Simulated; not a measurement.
Geometry relaxation, with input and output: C

- system: C (C2/m, 12 atoms in the cell)
- method: DFT PBE, scalar-relativistic, plane waves, PAW

The structure derives from a Materials Project entry. The run did not end well. It belongs to a series of runs on one base structure; here: uniaxial strain along a, b, c and atoms relaxed: +1.0 %.

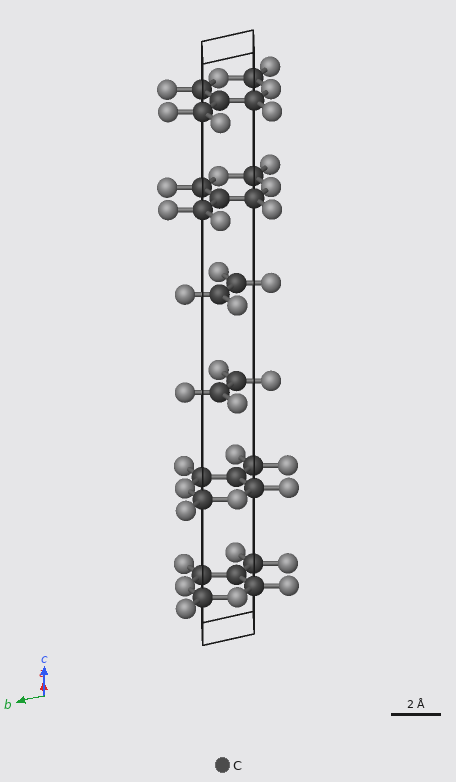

Fig. 1: The starting structure (ball-and-stick view of the cell of the calculation, seen at an oblique angle; neighbours outside the cell are drawn fainter). Near neighbours in the crystal (not all of them lie inside the picture): C has 3 C at 1.42 to 1.43 Å.

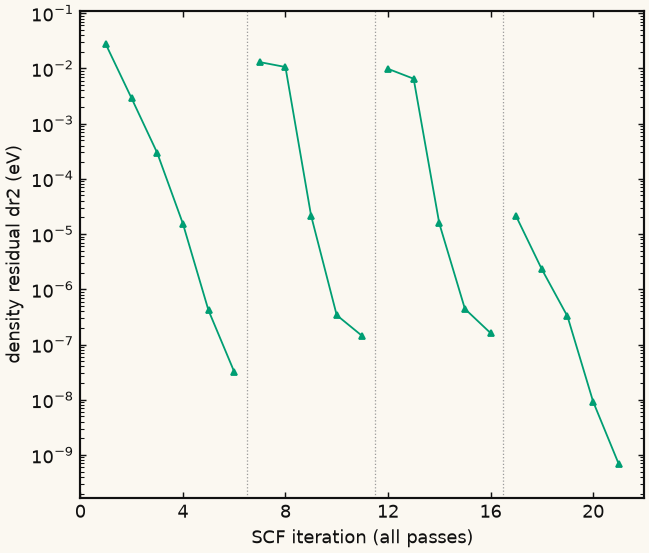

Fig. 2: Convergence of the self-consistent field: density residual dr2 against the SCF iteration. The dotted lines part the SCF passes of the relaxation: geometry steps, rejected trials and re-solves on a re-selected basis. The passes take 6, 5, 5 and 5 iterations.

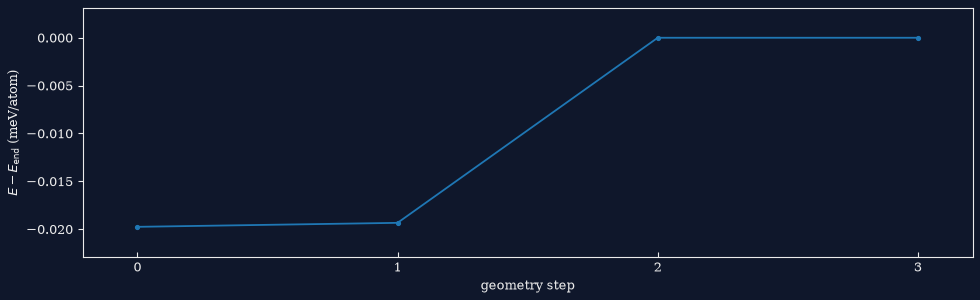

Fig. 3: Progress of the relaxation, step by step (the first geometry is step 0 here and step 1 in the log).

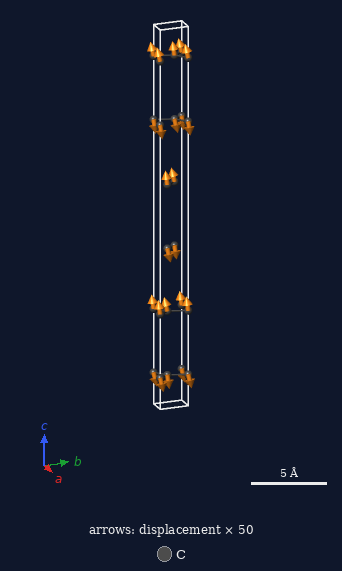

Fig. 4: The starting structure with the displacements (without the part carried along by the change of the cell) as orange arrows, magnified 50 times (ball-and-stick view of the cell of the calculation, seen slightly off an axis). The run was cut off at its time limit before it had confirmed the relaxation, so the last structure need not be the relaxed one. The largest moves relative to the cell, 0.020 Å, are those of 12 atoms (C1, C2, C3, C4 and others). The drawn cell changes as follows: a stays at 2.491 Å, b 2.468 → 2.469 Å (0.0 %), c 25.663 → 25.715 Å (+0.2 %); the volume changes by +0.3 %. The space group stays C2/m (No. 12). Over 3 geometry steps the energy rises by next to nothing (0.0 meV per atom). Largest force component: 0.086 eV/Å at the start, 0.00067 eV/Å at the end. Pressure: −2.32 GPa at the start and −2.49 GPa at the end. (Atoms are counted from 1 in the order of the input.)

The input and output of the run follow.

**Input**
```yaml
crystal:
  lattice:
    - [2.4911814372, 0.0, 0.0]
    - [-1.2455907186, 2.1307255882, 0.0]
    - [0.0, 0.0, 25.6626909536]
  atoms:
    - { symbol: C, position: [0.0, 0.0, 0.9175619636] }
    - { symbol: C, position: [0.3333333333, 0.6666666667, 0.9175585529] }
    - { symbol: C, position: [0.0, 0.0, 0.7491081138] }
    - { symbol: C, position: [0.3333333333, 0.6666666667, 0.749104703] }
    - { symbol: C, position: [0.6666666667, 0.3333333333, 0.250895297] }
    - { symbol: C, position: [0.0, 0.0, 0.2508918862] }
    - { symbol: C, position: [0.6666666667, 0.3333333333, 0.0824414471] }
    - { symbol: C, position: [0.0, 0.0, 0.0824380364] }
    - { symbol: C, position: [0.3333333333, 0.6666666667, 0.5842286303] }
    - { symbol: C, position: [0.6666666667, 0.3333333333, 0.5842252195] }
    - { symbol: C, position: [0.3333333333, 0.6666666667, 0.4157747805] }
    - { symbol: C, position: [0.6666666667, 0.3333333333, 0.4157713697] }
basis:
  ecutwfc: 420
kpoints:
  mp_grid: { grid: [18, 18, 2] }
hamiltonian:
  xc: pbe
scf:
  occupations: { method: gaussian, width: 0.01 }
output:
  forces: true
  stress: true
  eigenvalues: true
relax:
  adjacent_minimum: "off"
  f_tol: 0.008
  max_steps: 40
  cell: { stress_tol: 0.015, fix: [a, angles] }
```

Launch command:
```bash
dft run input.yaml --threads 1 --pin off --max-ram 2560MiB --backend cpu --events-out ev --progress --plain --runs-dir out
```

**What the program printed**
```
Warning: crystal.symmetry: narrowed to the stabiliser of the fixed cell quantities (relax.cell.fix) — unitary ops 12 → 6. The narrowing is safe, since a smaller group never makes results wrong: the run goes on under it, on as many k-points as the starting group would need, or more. Excluded: 6 operations that would move a fixed cell quantity at a test strain (relax.cell.fix fixes a, alpha, beta, gamma). The cell can leave their symmetry as it relaxes.
Engine: dft, x86_64-unknown-linux-gnu
Pseudopotentials: kind: paw
Pseudopotential: C, paw, valence charge 4, recommended cutoff 420 eV (normal), C.paw
Functional definition: PBE
  parameter kappa = 0.804
  parameter beta = 0.06672455060314922
  exchange = pbe_x(kappa = kappa, mu = beta*pi^2/3)
  correlation = pbe_c(beta = beta)
Crystal: 12 atoms, lattice volume = 136.218 Å³
Basis set: ecut = 420 eV, 2563 PW (Γ), exchange–correlation on 36×36×360 points (8 copies of the dense FFT grid, shifted against one another)
Bands: 36, of which v1, the nominal top of the filled ones, is band 24 counted from 1 (23 counted from 0)
Symmetry: 6 space group operations
k-points: 328 of 648
Non-local potential: C, projectors of the file, l = 0: 2, l = 1: 2, l = 2: 1
PAW form: soft (Blöchl's): semilocal exchange-correlation on the pseudo side does not see the compensation charge
PAW one-centre angular grid: C, 110 points (default); XC on 64 Gauss nodes
Initial density: superposition of atomic densities (neutral atoms: chi_scale 0, normalization atom), corrected by the library's trained network
Initial wavefunctions: pseudopotential atomic-orbital guess
Functional: x = pbe(κ = 0.804, μ = 0.2195149727645171), c = pbe(β = 0.06672455060314922)
SCF iter   1: F=—  HF=-3011.287902 eV  |F-HF|=—  |Δ(HF+E_count)|=         —  Δρ=4.11e-3  dr2=2.71e-2  ethr=1.77e-3  ⟨swp⟩=11.8  Hψ=65991  notcnv=0  defer=101
preconditioner: auto → LDOS  [insulator: Δε(μ)=0.010 eV  Ē_g=15.285 eV  σ=0.010 eV  W_gap=0.52  n_scr=18 (ndim 8)  ℏωp=22.0 eV  f_vac=0.235  D(μ)=1.14/eV (n_scr^D=10)  ε∞_Penn≈3.1  β→1.0]
SCF iter   2: F=—  HF=-3011.285382 eV  |F-HF|=—  |Δ(HF+E_count)|=   2.52e-3  Δρ=1.44e-3  dr2=2.88e-3  ethr=5.66e-5  ⟨swp⟩=2.8  Hψ=25446  notcnv=0  defer=1926
SCF iter   3: F=—  HF=-3011.284490 eV  |F-HF|=—  |Δ(HF+E_count)|=   8.92e-4  Δρ=4.97e-4  dr2=2.95e-4  ethr=6.00e-6  ⟨swp⟩=2.1  Hψ=19824  notcnv=0  defer=1926
SCF iter   4: F=—  HF=-3011.284431 eV  |F-HF|=—  |Δ(HF+E_count)|=   5.87e-5  Δρ=1.32e-4  dr2=1.55e-5  ethr=6.14e-7  ⟨swp⟩=2.0  Hψ=17378  notcnv=0  defer=1926
SCF iter   5: F=—  HF=-3011.284449 eV  |F-HF|=—  |Δ(HF+E_count)|=   1.79e-5  Δρ=2.20e-5  dr2=4.15e-7  ethr=3.23e-8  ⟨swp⟩=2.0  Hψ=16819  notcnv=0  defer=1926
SCF iter   6: F=-3011.284449 eV  HF=-3011.284449 eV  |F-HF|=1.09e-8  |Δ(HF+E_count)|=   3.43e-7  Δρ=3.89e-6  dr2=3.23e-8  ethr=2.08e-10  ⟨swp⟩=23.9  Hψ=79196  notcnv=0
SCF 1 converged in 6 iterations: F = -3011.284449 eV  dr2 = 3.23e-8
  greatest PAW one-centre occupation: 0.670 electrons in one spin orbital (limit 2), on the C atom at site 11 (counted from 0), in its partial waves of l = 0
relax step   1: F+E_penalty+E_count = -3011.28444910 eV  Δ(F+E_penalty+E_count) = +0.000e0 eV  max|allowed force component| = 8.619e-2 eV/Å  Δτ_max = 0.0000 Å  P = -2.323 GPa  Ω = 136.218 Å³  fix = [a, alpha, beta, gamma]  reactions: a -7.440 GPa; alpha -0.004, beta -0.002, gamma -0.173 GPa/rad  (6 SCF iters, dr2 threshold 1.00e-7 eV, accepted)
Crystal: 12 atoms, lattice volume = 136.392 Å³
Initial density: handed on by an earlier stage of this run
Initial wavefunctions: those handed on with the density
iter 1 solved again at ethr=2.62e-5 eV; its pass at ethr=3.10e-3 eV (dr2=1.26e-2 eV) is discarded
SCF iter   1: F=—  HF=-3011.288353 eV  |F-HF|=—  |Δ(HF+E_count)|=         —  Δρ=3.40e-3  dr2=1.30e-2  ethr=2.62e-5  ⟨swp⟩=2.7  Hψ=48656  notcnv=0  defer=73
preconditioner: auto → LDOS  [metal: Δε(μ)=0.005 eV  Ē_g=15.215 eV  σ=0.010 eV  W_gap=0.27  n_scr=18 (ndim 8)  ℏωp=22.0 eV  f_vac=0.237  D(μ)=1.67/eV (n_scr^D=12)  β→1.0]
SCF iter   2: F=—  HF=-3011.287314 eV  |F-HF|=—  |Δ(HF+E_count)|=   1.04e-3  Δρ=1.72e-3  dr2=1.06e-2  ethr=2.62e-5  ⟨swp⟩=4.4  Hψ=27191  notcnv=0  defer=97
SCF iter   3: F=—  HF=-3011.284472 eV  |F-HF|=—  |Δ(HF+E_count)|=   2.84e-3  Δρ=2.03e-4  dr2=2.16e-5  ethr=2.21e-5  ⟨swp⟩=3.5  Hψ=22077  notcnv=0  defer=171
SCF iter   4: F=—  HF=-3011.284444 eV  |F-HF|=—  |Δ(HF+E_count)|=   2.76e-5  Δρ=2.31e-5  dr2=3.40e-7  ethr=1.17e-9  ⟨swp⟩=9.0  Hψ=68501  notcnv=0
SCF iter   5: F=-3011.284444 eV  HF=-3011.284444 eV  |F-HF|=8.91e-8  |Δ(HF+E_count)|=   2.14e-7  Δρ=1.11e-5  dr2=1.42e-7  ethr=7.09e-10  ⟨swp⟩=2.2  Hψ=41045  notcnv=0
SCF 2 converged in 5 iterations: F = -3011.284444 eV  dr2 = 1.42e-7
relax step   2: F+E_penalty+E_count = -3011.28444413 eV  Δ(F+E_penalty+E_count) = +4.968e-6 eV  max|allowed force component| = 5.246e-2 eV/Å  Δτ_max = 0.0105 Å  P = -2.410 GPa  Ω = 136.392 Å³  energy of the carried Pulay correction = -4.631e-4 eV  fix = [a, alpha, beta, gamma]  reactions: a -7.457 GPa; alpha -0.003, beta -0.002, gamma -0.143 GPa/rad  (5 SCF iters, dr2 threshold 5.63e-7 eV, accepted)
Crystal: 12 atoms, lattice volume = 136.561 Å³
iter 1 solved again at ethr=1.98e-5 eV; its pass at ethr=3.10e-3 eV (dr2=9.50e-3 eV) is discarded
SCF iter   1: F=—  HF=-3011.287215 eV  |F-HF|=—  |Δ(HF+E_count)|=         —  Δρ=2.97e-3  dr2=9.83e-3  ethr=1.98e-5  ⟨swp⟩=2.7  Hψ=48755  notcnv=0  defer=106
preconditioner: auto → LDOS  [metal: Δε(μ)=0.001 eV  Ē_g=15.212 eV  σ=0.010 eV  W_gap=0.06  n_scr=18 (ndim 8)  ℏωp=22.0 eV  f_vac=0.236  D(μ)=2.01/eV (n_scr^D=12)  β→1.0]
SCF iter   2: F=—  HF=-3011.285947 eV  |F-HF|=—  |Δ(HF+E_count)|=   1.27e-3  Δρ=1.40e-3  dr2=6.50e-3  ethr=1.98e-5  ⟨swp⟩=4.4  Hψ=26937  notcnv=0  defer=81
SCF iter   3: F=—  HF=-3011.284279 eV  |F-HF|=—  |Δ(HF+E_count)|=   1.67e-3  Δρ=1.74e-4  dr2=1.56e-5  ethr=1.35e-5  ⟨swp⟩=3.5  Hψ=22135  notcnv=0  defer=125
SCF iter   4: F=—  HF=-3011.284212 eV  |F-HF|=—  |Δ(HF+E_count)|=   6.70e-5  Δρ=2.44e-5  dr2=4.42e-7  ethr=3.25e-8  ⟨swp⟩=2.0  Hψ=22165  notcnv=0  defer=132
SCF iter   5: F=-3011.284212 eV  HF=-3011.284212 eV  |F-HF|=8.87e-8  |Δ(HF+E_count)|=   1.97e-7  Δρ=1.19e-5  dr2=1.61e-7  ethr=3.58e-10  ⟨swp⟩=9.0  Hψ=54276  notcnv=0
SCF 3 converged in 5 iterations: F = -3011.284212 eV  dr2 = 1.61e-7
  greatest PAW one-centre occupation: 0.669 electrons in one spin orbital (limit 2), on the C atom at site 11 (counted from 0), in its partial waves of l = 0
relax step   3: F+E_penalty+E_count = -3011.28421222 eV  Δ(F+E_penalty+E_count) = +2.319e-4 eV  max|allowed force component| = 2.812e-3 eV/Å  Δτ_max = 0.0093 Å  P = -2.472 GPa  Ω = 136.561 Å³  energy of the carried Pulay correction = -9.147e-4 eV  fix = [a, alpha, beta, gamma]  reactions: a -7.452 GPa; alpha -0.002, beta -0.001, gamma -0.117 GPa/rad  (5 SCF iters, dr2 threshold 1.72e-7 eV, accepted)
Crystal: 12 atoms, lattice volume = 136.562 Å³
iter 1 solved again at ethr=4.32e-8 eV; its pass at ethr=3.10e-3 eV (dr2=2.07e-5 eV) is discarded
SCF iter   1: F=—  HF=-3011.284287 eV  |F-HF|=—  |Δ(HF+E_count)|=         —  Δρ=1.98e-4  dr2=2.09e-5  ethr=4.32e-8  ⟨swp⟩=2.4  Hψ=50643  notcnv=0
preconditioner: auto → LDOS  [metal: Δε(μ)=0.001 eV  Ē_g=15.214 eV  σ=0.010 eV  W_gap=0.06  n_scr=18 (ndim 8)  ℏωp=22.0 eV  f_vac=0.237  D(μ)=2.01/eV (n_scr^D=12)  β→1.0]
SCF iter   2: F=—  HF=-3011.284211 eV  |F-HF|=—  |Δ(HF+E_count)|=   7.64e-5  Δρ=3.94e-5  dr2=2.30e-6  ethr=4.32e-8  ⟨swp⟩=2.2  Hψ=21974  notcnv=0
SCF iter   3: F=—  HF=-3011.284212 eV  |F-HF|=—  |Δ(HF+E_count)|=   1.35e-6  Δρ=1.28e-5  dr2=3.23e-7  ethr=4.80e-9  ⟨swp⟩=2.2  Hψ=18743  notcnv=0
SCF iter   4: F=—  HF=-3011.284212 eV  |F-HF|=—  |Δ(HF+E_count)|=   7.21e-8  Δρ=2.88e-6  dr2=9.23e-9  ethr=6.72e-10  ⟨swp⟩=2.2  Hψ=18243  notcnv=0
SCF iter   5: F=-3011.284212 eV  HF=-3011.284212 eV  |F-HF|=1.84e-10  |Δ(HF+E_count)|=   1.10e-9  Δρ=7.62e-7  dr2=6.83e-10  ethr=8.21e-12  ⟨swp⟩=5.2  Hψ=39324  notcnv=0
SCF 4 converged in 5 iterations: F = -3011.284212 eV  dr2 = 6.83e-10
relax step   4: F+E_penalty+E_count = -3011.28421199 eV  Δ(F+E_penalty+E_count) = +2.286e-7 eV  max|allowed force component| = 6.726e-4 eV/Å  Δτ_max = 0.0007 Å  P = -2.492 GPa  Ω = 136.562 Å³  energy of the carried Pulay correction = -9.168e-4 eV  fix = [a, alpha, beta, gamma]  reactions: a -7.463 GPa; alpha -0.002, beta -0.001, gamma -0.114 GPa/rad  (5 SCF iters, dr2 threshold 3.94e-9 eV, accepted)
Initial wavefunctions: pseudopotential atomic-orbital guess (no wavefunctions were taken with the density)
```

**Trajectory as extended XYZ (Å, eV, eV/Å), 4 frames, from step=1 to step=4**
```
12
Lattice="2.4912 0.0000 0.0000 -1.2456 2.1307 0.0000 0.0000 0.0000 25.6627" Properties=species:S:1:pos:R:3:forces:R:3 step=1 energy=-3011.28445 pressure_GPa=-2.32
C     0.0000    0.0000   23.5471    0.0000  -0.0862   0.0004
C     0.0000    1.4205   23.5470    0.0000   0.0860   0.0017
C     0.0000    0.0000   19.2241    0.0000  -0.0860  -0.0017
C     0.0000    1.4205   19.2240    0.0000   0.0862  -0.0004
C     1.2456    0.7102    6.4386    0.0000  -0.0862   0.0004
C     0.0000    0.0000    6.4386    0.0000   0.0860   0.0017
C     1.2456    0.7102    2.1157    0.0000  -0.0860  -0.0017
C     0.0000    0.0000    2.1156    0.0000   0.0862  -0.0004
C     0.0000    1.4205   14.9929    0.0000  -0.0862   0.0004
C     1.2456    0.7102   14.9928    0.0000   0.0860   0.0017
C     0.0000    1.4205   10.6699    0.0000  -0.0860  -0.0017
C     1.2456    0.7102   10.6698    0.0000   0.0862  -0.0004
12
Lattice="2.4912 -0.0002 0.0000 -1.2457 2.1313 0.0000 0.0000 0.0000 25.6889" Properties=species:S:1:pos:R:3:forces:R:3 step=2 energy=-3011.28444 pressure_GPa=-2.41
C     0.0000   -0.0013   23.5816   -0.0013  -0.0525   0.0008
C    -0.0001    1.4202   23.5815    0.0013   0.0523   0.0001
C     0.0000    0.0007   19.2334   -0.0013  -0.0523  -0.0001
C    -0.0001    1.4222   19.2333    0.0013   0.0525  -0.0008
C     1.2456    0.7090    6.4556   -0.0013  -0.0525   0.0008
C     0.0000   -0.0007    6.4556    0.0013   0.0523   0.0001
C     1.2456    0.7110    2.1074   -0.0013  -0.0523  -0.0001
C     0.0000    0.0013    2.1074    0.0013   0.0525  -0.0008
C    -0.0001    1.4195   15.0186   -0.0013  -0.0525   0.0008
C     1.2455    0.7096   15.0186    0.0013   0.0523   0.0001
C    -0.0001    1.4215   10.6704   -0.0013  -0.0523  -0.0001
C     1.2455    0.7117   10.6703    0.0013   0.0525  -0.0008
12
Lattice="2.4912 -0.0003 0.0000 -1.2458 2.1318 0.0000 0.0000 0.0000 25.7166" Properties=species:S:1:pos:R:3:forces:R:3 step=3 energy=-3011.28421 pressure_GPa=-2.47
C     0.0000   -0.0038   23.6160   -0.0006  -0.0028  -0.0011
C    -0.0003    1.4189   23.6159    0.0006   0.0027   0.0010
C     0.0001    0.0021   19.2451   -0.0006  -0.0027  -0.0010
C    -0.0001    1.4249   19.2450    0.0006   0.0028   0.0011
C     1.2455    0.7066    6.4716   -0.0006  -0.0028  -0.0011
C    -0.0001   -0.0021    6.4715    0.0006   0.0027   0.0010
C     1.2456    0.7125    2.1007   -0.0006  -0.0027  -0.0010
C     0.0000    0.0038    2.1006    0.0006   0.0028   0.0011
C    -0.0002    1.4173   15.0438   -0.0006  -0.0028  -0.0011
C     1.2454    0.7083   15.0437    0.0006   0.0027   0.0010
C    -0.0001    1.4232   10.6729   -0.0006  -0.0027  -0.0010
C     1.2455    0.7142   10.6728    0.0006   0.0028   0.0011
12
Lattice="2.4912 -0.0003 0.0000 -1.2459 2.1319 0.0000 0.0000 0.0000 25.7152" Properties=species:S:1:pos:R:3:forces:R:3 step=4 energy=-3011.28421 pressure_GPa=-2.49
C    -0.0001   -0.0045   23.6145    0.0002  -0.0005   0.0007
C    -0.0003    1.4183   23.6145   -0.0002   0.0004  -0.0007
C     0.0001    0.0028   19.2441    0.0002  -0.0004   0.0007
C    -0.0001    1.4257   19.2441   -0.0002   0.0005  -0.0007
C     1.2454    0.7059    6.4711    0.0002  -0.0005   0.0007
C    -0.0001   -0.0028    6.4710   -0.0002   0.0004  -0.0007
C     1.2456    0.7132    2.1007    0.0002  -0.0004   0.0007
C     0.0001    0.0045    2.1007   -0.0002   0.0005  -0.0007
C    -0.0003    1.4166   15.0428    0.0002  -0.0005   0.0007
C     1.2454    0.7076   15.0428   -0.0002   0.0004  -0.0007
C    -0.0001    1.4240   10.6724    0.0002  -0.0004   0.0007
C     1.2456    0.7149   10.6724   -0.0002   0.0005  -0.0007
```

**Outcome**

```tsv
quantity	value
outcome	stopped at the time limit
space group (tolerance 0.01 Å)	C2/m (12)
final cell	a = 2.491 Å, b = 2.469 Å, c = 25.715 Å, α = 90.00°, β = 90.00°, γ = 120.31°
hardware	1 thread of AMD EPYC (Zen 3), 32 GiB of memory available, shared host
wall time	5.6 min
peak memory	1.3 GiB
```

**Diagnosis**

The run was cut off by its time limit, so the output is incomplete.
